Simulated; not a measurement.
# IrO2: single-point calculation (part 4 of 4)

IrO2 (P4₂/mnm, 6 atoms in the cell); DFT PBEsol+U, scalar-relativistic, plane waves, PAW, Ueff = 5 eV on Ir atom 1 d; Ueff = 5 eV on Ir atom 2 d, spin-polarised; cutoff 420 eV, 4×4×6 k-mesh, Gaussian smearing of 0.05 eV, collinear spins. The structure derives from an entry of the Crystallography Open Database. It belongs to a series of runs on one base structure; here: random orbitals: harmonics, high filling.

Geometry of the input (Å; fractional positions):
```
4.4990  0.0000  0.0000
0.0000  4.4990  0.0000
0.0000  0.0000  3.1460
Ir 0.0000  0.0000  0.0000
Ir 0.5000  0.5000  0.5000
O  0.3110  0.3110  0.0000
O  0.1890  0.8110  0.5000
O  0.6890  0.6890  0.0000
O  0.8110  0.1890  0.5000
```

Output, continued
```
  k-point 27 ↓: bands = ["-78.7474", "-78.7474", "-35.7853", "-35.7853", "-35.6946", "-35.6946", "-35.4405", "-35.4405", "-5.1799", "-5.1799", "-5.0947", "-5.0947", "5.6482", "5.6482", "6.0583", "6.0583", "6.9759", "6.9759", "8.8391", "8.8391", "9.1814", "9.1814", "10.5379", "10.5379", "10.9017", "10.9017", "12.3499", "12.3499", "13.0788", "13.0788", "17.2470", "17.2470", "17.8668", "17.8668", "23.4550", "23.4550", "24.4309", "24.4309", "25.8547", "25.8547", "27.1229"]
Occupation matrices written to [file]
--- Löwdin populations: 6 sites ---
  site symbol       q [e]    m [muB]
     0     Ir     15.6406    -0.0000
     1     Ir     15.6406     0.0000
     2      O      6.6207     0.0000
     3      O      6.6207    -0.0000
     4      O      6.6207     0.0000
     5      O      6.6207    -0.0000
  spilling = 0.004074 (of n_electrons = 58.000000)
--- Occupation matrices: 2 shells (run DFT+U table (all-electron-ortho-atomic); ε = 2.24e-4) ---
  Ir0 d_5D: site group D2h (mmm)
  Ir0 d_5D up     Tr n = 3.5618  λ = 0.397 0.418 0.859 0.908 0.980  [xz 0.50 B3g(1.00) | xy 0.65 Ag(1.00) | x2-y2 1.00 B1g(1.00) | xz 0.50 B2g(1.00) | z2 0.65 Ag(1.00)]
  Ir0 d_5D dn     Tr n = 3.5618  λ = 0.397 0.418 0.859 0.908 0.980  [xz 0.50 B3g(1.00) | xy 0.65 Ag(1.00) | x2-y2 1.00 B1g(1.00) | xz 0.50 B2g(1.00) | z2 0.65 Ag(1.00)]
  specified occupation → Ir0 d_5D up: matrix, ‖Δ‖_F = 0.8057, Tr Δ = +1.2882, displaced = 0.6536, d_λ = 0.8057; orbital distance = 0.0000
  specified occupation → Ir0 d_5D dn: matrix, ‖Δ‖_F = 1.6475, Tr Δ = -3.4618, displaced = 1.7309, d_λ = 1.6475; orbital distance = 0.0000
  Ir1 d_5D: site group D2h (mmm)
  Ir1 d_5D up     Tr n = 3.5618  λ = 0.397 0.418 0.859 0.908 0.980  [xz 0.50 B3g(1.00) | xy 0.65 Ag(1.00) | x2-y2 1.00 B1g(1.00) | xz 0.50 B2g(1.00) | z2 0.65 Ag(1.00)]
  Ir1 d_5D dn     Tr n = 3.5618  λ = 0.397 0.418 0.859 0.908 0.980  [xz 0.50 B3g(1.00) | xy 0.65 Ag(1.00) | x2-y2 1.00 B1g(1.00) | xz 0.50 B2g(1.00) | z2 0.65 Ag(1.00)]
  specified occupation → Ir1 d_5D up: matrix, ‖Δ‖_F = 1.6475, Tr Δ = -3.4618, displaced = 1.7309, d_λ = 1.6475; orbital distance = 0.0000
  specified occupation → Ir1 d_5D dn: matrix, ‖Δ‖_F = 0.8057, Tr Δ = +1.2882, displaced = 0.6536, d_λ = 0.8057; orbital distance = 0.0000
  Tr n, λ and their labels are of the run-group-symmetrised matrices; stabiliser: 32 of 32 elements of G0×{1,Θ} (closed), max defect 2.9e-6 at τ = 4.7e-5
```

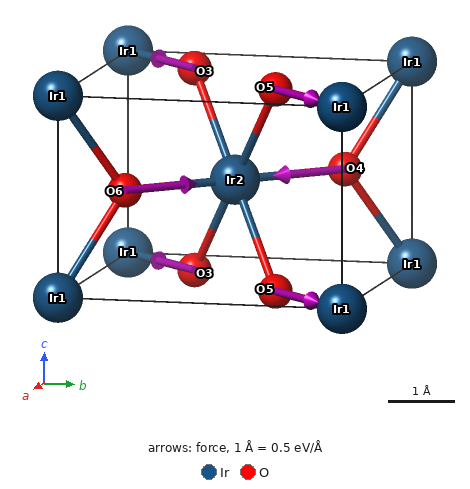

*Forces on the atoms as pink arrows (ball-and-stick view of the cell of the calculation, seen slightly off an axis; atoms are numbered from 1 in the order of the input).*

The largest act on all 4 O atoms (0.65 eV/Å). The geometry is not a stationary point of this energy.

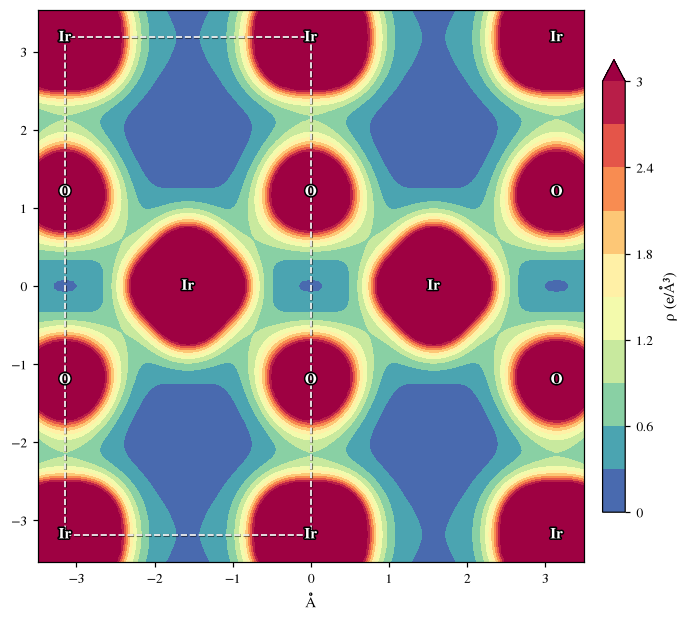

*Valence electron density on the (11̄0) plane of the conventional cell.*

The plane passes through Ir and O nuclei. Ir–O (1.98 Å): ρ at the midpoint is about 0.9 e/Å³. Away from the nuclei the density in this plane falls to 0.06 e/Å³ at its lowest. The fields are those of the smooth PAW valence density.

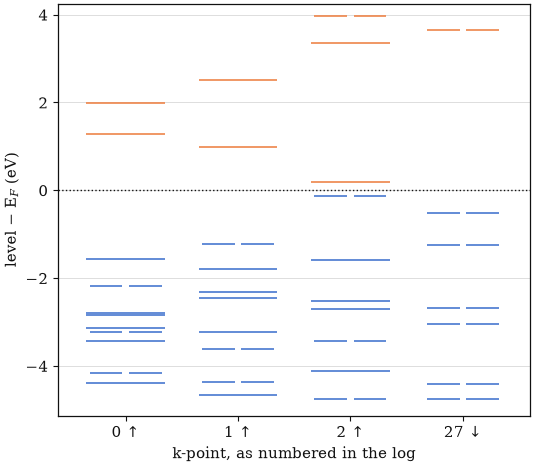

*Kohn–Sham levels near the Fermi level (dotted) at the few k-points that the log prints; levels within 0.02 eV of each other stand side by side.*

The system is metallic on the full mesh.

Key numbers

- outcome: converged
- space group (tolerance 0.01 Å): P4₂/mnm (136)
- electrons treated: 58
- free energy: −25829.0182 eV
- Fermi energy: 13.593 eV
- gap on the k-point mesh: none (metallic)
- net moment of the cell: 0.00 μB
- integrated absolute moment: 0.00 μB
- pressure: 0.64 GPa
- largest force (length of the vector): 0.654 eV/Å
- hardware: 4 threads of Arm Neoverse V1, 24 GiB of memory available, shared host
- wall time: 49 s (CPU time 3.2 min)
- peak memory: 0.71 GiB

Notes

Warnings of the run: starting moments were lost or changed; the typed occupations were not kept. Spin–orbit coupling is left out, which matters for Ir.
